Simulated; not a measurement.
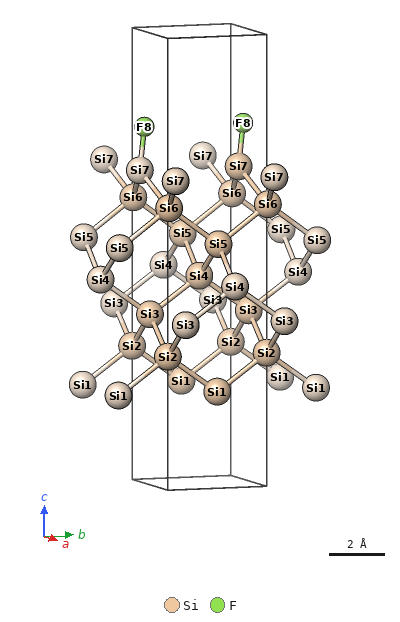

**Figure 1.** The input geometry of the first run (ball-and-stick view of the cell of the calculation, with the vacuum cut short, seen slightly off an axis; neighbours outside the cell are drawn fainter; atoms are numbered from 1 in the order of the input). An atom can appear more than once, as a periodic image. Near neighbours in the periodic cell (some may lie outside the picture): Si has 2 Si at 2.35 Å; Si has 4 Si at 2.31 to 2.38 Å; Si has 1 F at 1.60 Å and 2 Si at 2.31 Å; F has 1 Si at 1.60 Å.

## Si$_{7}$F: a changed input and its effect

System: Si$_{7}$F (slab, 8 atoms in the cell).
Method of the first run: DFT, PBEsol, plane waves, PAW, spin-polarised.

The structure derives from an entry of the Crystallography Open Database. Text and figures count atoms from 1; the logs count them from 0 in places.

### Input, the first run
```yaml
crystal:
  lattice:
    - [3.8417168286, 0.0, 0.0]
    - [0.0, 3.8417168286, 0.0]
    - [0.0, 0.0, 27.3412600522]
  atoms:
    - { symbol: Si, position: [0.0, 0.5, 0.3108854524] }
    - { symbol: Si, position: [0.0, 0.0, 0.3605631925] }
    - { symbol: Si, position: [0.5, 0.0, 0.4102409325] }
    - { symbol: Si, position: [0.4996948421, 0.4996722809, 0.4595836947] }
    - { symbol: Si, position: [-0.0003349295, 0.5127593356, 0.5092050658] }
    - { symbol: Si, position: [6.01166e-05, 0.0125596298, 0.5603029885] }
    - { symbol: Si, position: [-0.4999452523, -0.102678187, 0.6045741312], spin: 1.0 }
    - { symbol: F, position: [-0.4997894089, -0.0567539958, 0.6629166587] }
basis:
  ecutwfc: 420
kpoints:
  mp_grid: { grid: [8, 8, 1] }
hamiltonian:
  xc: pbesol
scf:
  occupations: { method: gaussian, width: 0.05 }
  algorithm: density_mixing
output:
  forces: true
  eigenvalues: true
magnetization:
  spin_polarized: true
efield:
  axis: 3
  dipole_correction: true
  ramp_width: 0.04
```

Command:
```bash
dft run input.yaml --threads 2 --pin off --max-ram 5120MiB --backend cpu --events-out ev --progress --plain --runs-dir out
```

Hardware: 2 threads of Intel Xeon (Granite Rapids), 32 GiB of memory available, shared host.

### Output, shortened to warnings, some set-up lines, iterations and results (the first run)
```
WARN: the starting moments were not kept: the SCF closed with an absolute magnetisation of 2.4e-5 μB, where they sum to 1 μB in size (1 site). That is at most 0.1 of that sum. Measured as dr2_m measures the in/out step, that magnetisation stands 4.6e-11 eV from none, at or under the dr2_threshold of 1.0e-7 eV: it is no larger than a step whose dr2_m would equal this threshold. The system may hold …
Basis set: ecut = 420 eV, 7915 PW (Γ), exchange–correlation on 54×54×384 points (8 copies of the dense FFT grid, shifted against one another)
Symmetry: 1 space group operations
k-points: 34 of 64 (time reversal used)
Initial density: superposition of atomic densities (neutral atoms: chi_scale 0, normalization atom)
[...]
SCF iter   1: F=—  HF=-5149.600325 eV  |F-HF|=—  |Δ(HF+E_count)|=         —  Δρ=1.74e-2 (↑1.74e-2 ↓1.71e-2)  dr2=7.63e0  dr2_m=6.13e-2  M=0.293 μB ∫|m|=0.345 μB  β_m=0.30  …
SCF iter   2: F=—  HF=-5148.753996 eV  |F-HF|=—  |Δ(HF+E_count)|=   8.46e-1  Δρ=1.06e-2 (↑1.06e-2 ↓1.03e-2)  dr2=2.67e0  dr2_m=3.53e-2  M=0.239 μB ∫|m|=0.283 μB  β_m=0.30  …
SCF iter   3: F=—  HF=-5148.333491 eV  |F-HF|=—  |Δ(HF+E_count)|=   4.21e-1  Δρ=4.34e-3 (↑4.34e-3 ↓4.34e-3)  dr2=3.00e-1  dr2_m=1.67e-2  M=0.232 μB ∫|m|=0.260 μB  β_m=0.30  …
SCF iter   4: F=—  HF=-5148.306161 eV  |F-HF|=—  |Δ(HF+E_count)|=   2.73e-2  Δρ=1.96e-3 (↑1.96e-3 ↓1.59e-3)  dr2=5.98e-2  dr2_m=9.26e-3  M=0.205 μB ∫|m|=0.229 μB  β_m=0.30  …
SCF iter   5: F=—  HF=-5148.310619 eV  |F-HF|=—  |Δ(HF+E_count)|=   4.46e-3  Δρ=1.44e-3 (↑1.44e-3 ↓1.26e-3)  dr2=1.46e-2  dr2_m=5.31e-3  M=0.189 μB ∫|m|=0.209 μB  β_m=0.30  …
[... 9 lines ...]
SCF iter  15: F=—  HF=-5148.324248 eV  |F-HF|=—  |Δ(HF+E_count)|=   2.71e-7  Δρ=2.53e-6 (↑2.53e-6 ↓2.50e-6)  dr2=2.64e-8  dr2_m=2.08e-8  M=-0.000 μB ∫|m|=0.001 μB  β_m=0.96  …
SCF iter  16: F=—  HF=-5148.324248 eV  |F-HF|=—  |Δ(HF+E_count)|=   1.24e-7  Δρ=1.29e-6 (↑1.01e-6 ↓1.29e-6)  dr2=1.37e-8  dr2_m=3.39e-9  M=0.000 μB ∫|m|=0.000 μB  β_m=0.89  …
SCF iter  17: F=—  HF=-5148.324248 eV  |F-HF|=—  |Δ(HF+E_count)|=   1.92e-8  Δρ=4.05e-7 (↑4.02e-7 ↓4.05e-7)  dr2=1.14e-9  dr2_m=5.42e-10  M=0.000 μB ∫|m|=0.000 μB  β_m=0.95  …
SCF iter  18: F=-5148.324248 eV  HF=-5148.324248 eV  |F-HF|=2.00e-10  |Δ(HF+E_count)|=   8.37e-9  Δρ=1.18e-7 (↑1.03e-7 ↓1.18e-7)  dr2=1.16e-10  dr2_m=2.93e-11  M=-0.000 μB …
SCF 1 converged in 18 iterations: F = -5148.324248 eV  dr2 = 1.16e-10
SCF converged after 18 iterations
Magnetization: -0.0000 μB (17.5000 up, 17.5000 down)
Absolute magnetization: 0.0000 μB (∫|ρ↑−ρ↓|, with the PAW one-centre terms)
Spin contamination: 0.0000 ħ² per cell (⟨S²⟩ above its minimum at these occupations)
Per-site moments (μB) at R_I (Å): [(-1.932278900806492e-6, 0.9704316153802675), (-1.0344502640441279e-6, 0.9704316147291158), (-1.3180233788514425e-7, 0.9678304915367946), (-1.6432337478641516e-7, 0.9678304915367946), (1.483036979783438e-7, 0.9702478472680595), (-2.042015221900725e-7, …
Free energy (F): -5148.324248 eV
Harris-Foulkes:  -5148.324248 eV  (|F-HF|=2.00e-10)
Internal energy: -5148.321516 eV  (E = F + TS)
E sigma→0 (E₀):  -5148.322882 eV
Entropy (-TS):   -0.002732 eV (-0.342 meV/atom)
Fermi energy:    -1.263181 eV
Dipole field:    D = -0.008302 V/Å  (p = -0.018514 e·Å, saw-weighted, corrected)
Work function:   Φ+ = 5.7224 eV   Φ− = 5.4954 eV
Levels:          The Fermi level and band energies are counted from a zero that moves with the ramp; work functions are not
--- Per-component energies (eV) ---
  E_band       = -263.036455
  E_kinetic    = 482.084120
  E_local      = -12572.795528  (includes V_loc(G=0)·N_el)
  E_nonlocal   = 255.326059
  E_hartree    = 6038.716322
  E_xc         = -457.076153
  E_vxc        = -423.306457  (∫ρ·V_xc dr)
  E_paw        = -3684.980729  (= ΣΔE_a)
  E_vpaw       = -81.884251  (= ΣTr[D̂ρ^β])
  E_aug_tail   = 0.002075  (compensation charges beyond the density's cutoff)
  E_efield     = 0.000077  (sawtooth field / dipole correction)
  E_vefield    = 0.104639  (∫n·V_field dr)
  E_ewald      = 4790.138874
  E_core_change = 0.263367  (= ΣΔE_core)
  E_smearing   = -0.002732  (= −TS)
  E_closure    = -0.000000  (closes the sum)
  Σ components = -5148.324248   (vs F -5148.324248, Δ=0.00e0)
--- Forces (eV/Å), atoms counted from 1 ---
  atom   1  Si     0.00026262    -0.00013885     0.13485719
  atom   2  Si    -0.00044918    -0.00325619    -0.06574021
  atom   3  Si    -0.00059426     0.00026044    -0.07138433
  atom   4  Si    -0.00040424     0.01041692     0.00734750
  atom   5  Si     0.00290945    -0.01998179     0.00717049
  atom   6  Si    -0.00218245     0.01187463     0.01550306
  atom   7  Si     0.00174668    -0.00773453    -0.00847566
  atom   8  F     -0.00128869     0.00855911    -0.01928868
  max |Σ_I F_I| component: 1.06e-5 eV/Å
```

The input of the second run differs as follows (lines with − go, lines with + come):
```diff
-    - { symbol: Si, position: [0.0, 0.5, 0.3108854524] }
-    - { symbol: Si, position: [0.0, 0.0, 0.3605631925] }
-    - { symbol: Si, position: [0.5, 0.0, 0.4102409325] }
-    - { symbol: Si, position: [0.4996948421, 0.4996722809, 0.4595836947] }
-    - { symbol: Si, position: [-0.0003349295, 0.5127593356, 0.5092050658] }
-    - { symbol: Si, position: [6.01166e-05, 0.0125596298, 0.5603029885] }
-    - { symbol: Si, position: [-0.4999452523, -0.102678187, 0.6045741312], spin: 1.0 }
-    - { symbol: F, position: [-0.4997894089, -0.0567539958, 0.6629166587] }
+    - { symbol: Si, position: [0.0, 0.5, 0.3108854524], spin: 0.2 }
+    - { symbol: Si, position: [0.0, 0.0, 0.3605631925], spin: 0.2 }
+    - { symbol: Si, position: [0.5, 0.0, 0.4102409325], spin: 0.2 }
+    - { symbol: Si, position: [0.4996132081, 0.5003106451, 0.4596035904], spin: 0.2 }
+    - { symbol: Si, position: [-0.0003936631, 0.4888312653, 0.5092407004], spin: 0.2 }
+    - { symbol: Si, position: [0.0002049002, -0.0112600403, 0.5603193905], spin: 0.2 }
+    - { symbol: Si, position: [0.5001742261, 0.1074969863, 0.6043667681], spin: 0.2 }
+    - { symbol: F, position: [0.5004214203, 0.0551638475, 0.6625875331], spin: 0.2 }
-  algorithm: density_mixing
```

Predict how the results change.

With the same functional and potentials, the second run lies 0.01 meV per atom lower. The SCF takes 20 iterations against 18.

### Output, shortened to warnings, some set-up lines, iterations and results (the second run)
```
WARN: the starting moments were not kept: the SCF closed with an absolute magnetisation of 3.9e-5 μB, where they sum to 1.6 μB in size (8 sites). That is at most 0.1 of that sum. Measured as dr2_m measures the in/out step, that magnetisation stands 1.4e-10 eV from none, at or under the dr2_threshold of 1.0e-7 eV: it is no larger than a step whose dr2_m would equal this threshold. The system may …
Basis set: ecut = 420 eV, 7915 PW (Γ), exchange–correlation on 54×54×384 points (8 copies of the dense FFT grid, shifted against one another)
Symmetry: 1 space group operations
k-points: 34 of 64 (time reversal used)
Initial density: superposition of atomic densities (neutral atoms: chi_scale 0, normalization atom)
[...]
SCF iter   1: F=—  HF=-5149.632251 eV  |F-HF|=—  |Δ(HF+E_count)|=         —  Δρ=1.94e-2 (↑1.48e-2 ↓1.94e-2)  dr2=6.70e0  dr2_m=7.39e-2  M=0.321 μB ∫|m|=0.334 μB  β_m=0.30  …
SCF iter   2: F=—  HF=-5148.855327 eV  |F-HF|=—  |Δ(HF+E_count)|=   7.77e-1  Δρ=1.18e-2 (↑9.54e-3 ↓1.18e-2)  dr2=3.17e0  dr2_m=3.76e-2  M=0.310 μB ∫|m|=0.320 μB  β_m=0.30  …
SCF iter   3: F=—  HF=-5148.419736 eV  |F-HF|=—  |Δ(HF+E_count)|=   4.36e-1  Δρ=4.11e-3 (↑4.11e-3 ↓4.06e-3)  dr2=3.10e0  dr2_m=2.17e-2  M=0.260 μB ∫|m|=0.270 μB  β_m=0.30  …
SCF iter   4: F=—  HF=-5148.341348 eV  |F-HF|=—  |Δ(HF+E_count)|=   7.84e-2  Δρ=3.93e-3 (↑3.93e-3 ↓3.34e-3)  dr2=7.47e-1  dr2_m=9.74e-3  M=0.260 μB ∫|m|=0.266 μB  β_m=0.30  …
SCF iter   5: F=—  HF=-5148.316079 eV  |F-HF|=—  |Δ(HF+E_count)|=   2.53e-2  Δρ=2.26e-3 (↑2.26e-3 ↓2.02e-3)  dr2=6.01e-2  dr2_m=6.78e-3  M=0.149 μB ∫|m|=0.156 μB  β_m=0.30  …
[... 11 lines ...]
SCF iter  17: F=—  HF=-5148.324344 eV  |F-HF|=—  |Δ(HF+E_count)|=   2.10e-7  Δρ=1.42e-6 (↑1.35e-6 ↓1.42e-6)  dr2=1.49e-8  dr2_m=6.91e-9  M=0.000 μB ∫|m|=0.000 μB  β_m=1.20  …
SCF iter  18: F=—  HF=-5148.324345 eV  |F-HF|=—  |Δ(HF+E_count)|=   3.09e-8  Δρ=5.09e-7 (↑4.37e-7 ↓5.09e-7)  dr2=5.10e-9  dr2_m=6.62e-10  M=0.000 μB ∫|m|=0.000 μB  β_m=1.20  …
SCF iter  19: F=—  HF=-5148.324345 eV  |F-HF|=—  |Δ(HF+E_count)|=   9.28e-9  Δρ=1.76e-7 (↑1.69e-7 ↓1.76e-7)  dr2=1.23e-10  dr2_m=9.32e-11  M=0.000 μB ∫|m|=0.000 μB  β_m=1.20  …
SCF iter  20: F=-5148.324345 eV  HF=-5148.324345 eV  |F-HF|=1.35e-10  |Δ(HF+E_count)|=   2.03e-9  Δρ=7.30e-8 (↑7.30e-8 ↓7.12e-8)  dr2=3.05e-11  dr2_m=1.61e-11  M=0.000 μB …
SCF 1 converged in 20 iterations: F = -5148.324345 eV  dr2 = 3.05e-11
WARN: the starting moments were not kept: the SCF closed with an absolute magnetisation of 3.9e-5 μB, where they sum to 1.6 μB in size (8 sites). That is at most 0.1 of that sum. Measured as dr2_m measures the in/out step, that magnetisation stands 1.4e-10 eV from none, at or under the …
this state was not tested for a lower state beside it, because the mixer in use, unlike msr1, does not test its closes by its own steps (another_mixer; see scf.mixing.algorithm and scf.lower_state_search)
SCF converged after 20 iterations
Magnetization: 0.0000 μB (17.5000 up, 17.5000 down)
Absolute magnetization: 0.0000 μB (∫|ρ↑−ρ↓|, with the PAW one-centre terms)
Spin contamination: 0.0000 ħ² per cell (⟨S²⟩ above its minimum at these occupations)
Per-site moments (μB) at R_I (Å): [(-6.57090104765367e-7, 0.9704316153802675), (-3.232368810160895e-7, 0.9704316147291158), (1.412021171889451e-7, 0.9679817398057585), (1.2059708443917297e-7, 0.9679817398057585), (8.718981215677363e-7, 0.9703287704241847), (5.718797718232134e-7, …
Free energy (F): -5148.324345 eV
Harris-Foulkes:  -5148.324345 eV  (|F-HF|=1.35e-10)
Internal energy: -5148.321500 eV  (E = F + TS)
[...]
```

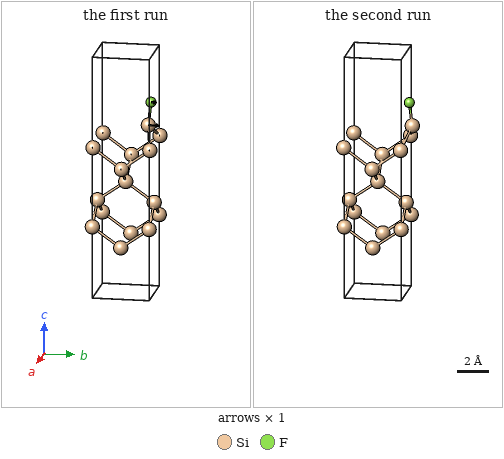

**Figure 2.** The two input geometries at one scale (ball-and-stick view of the cell of the calculation, with the vacuum cut short, seen slightly off an axis). The black arrows on the first give the shifts of the atoms relative to the cell, at true length. A Si atom moves most: 0.81 Å. By element the largest moves are Si 0.81 Å, F 0.43 Å. The cell stays as it was.

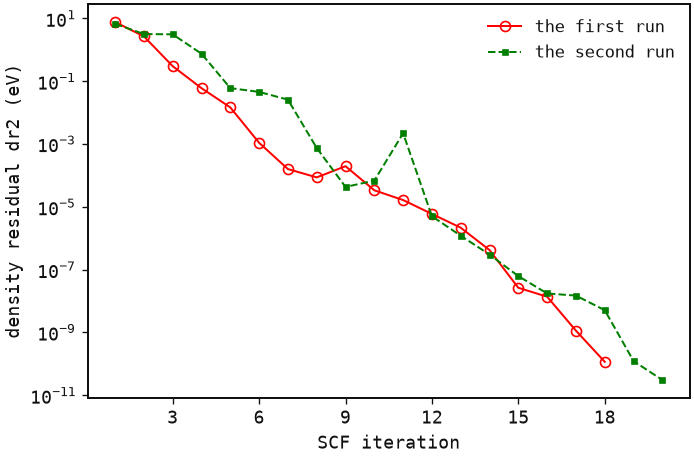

**Figure 3.** Convergence of the two runs: density residual dr2 against the SCF iteration. The first run takes 18 iterations in all, and the second run takes 20.

### The two runs side by side

| quantity | the first run | the second run |
| --- | --- | --- |
| outcome | converged | converged |
| free energy per atom (eV) | −643.5405 | −643.5405 |
| gap on the mesh (eV) | 0.00 | 0.00 |
| net moment of the cell (μB) | 0.00 | 0.00 |
| absolute moment of the cell (μB) | 0.00 | 0.00 |
| largest force (eV/Å) | 0.135 | 0.138 |
| SCF iterations | 18 | 20 |
| irreducible k-points | 34 | 34 |
| plane waves at Γ | 7915 | 7915 |
| wall time (shared host) | 32 s | 32 s |

For the first run: Warnings: some starting moments were not kept. For the second run: Warnings: some starting moments were not kept; the state was not tested for a lower one.
